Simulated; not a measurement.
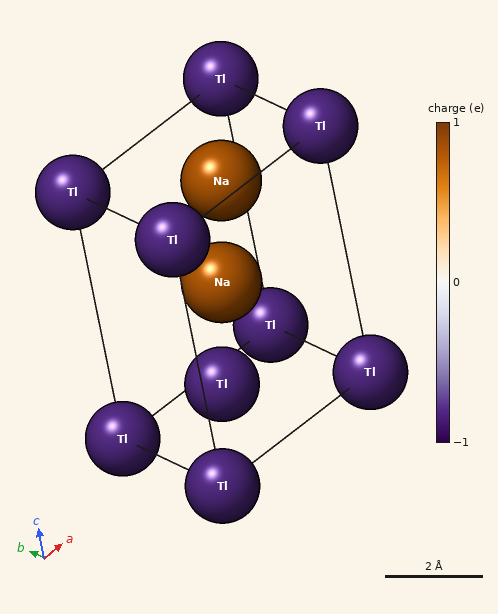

The figure gives a spheres-only picture of the atoms, viewed slightly off an axis. The simulation cell is outlined; an atom on or near a face, edge or corner is repeated at each equivalent position. The atoms of this NaTl cell are coloured by their Bader charge.

Setup: unnamed code, DFT r2SCAN, scalar-relativistic, plane waves, PAW; 500 eV cutoff, the zone sampled with 10×10×10 points, Gaussian smearing of 0.1 eV, no spin polarisation.

**What charges do the elements carry?**

Most positive: Na; most negative: Tl. Charges: about Na +0.8 e; Tl -0.8 e.

Starting structure: a structure as deposited in the Crystallography Open Database. Earlier steps of the study may have refined or changed the cell and positions. It went into a calculation with the program.

The r2SCAN single point behind this (4 atoms in its input) needed 69 s of wall time on one thread of Arm Neoverse V2. The host was shared, so the time is rough. The program was a development build.
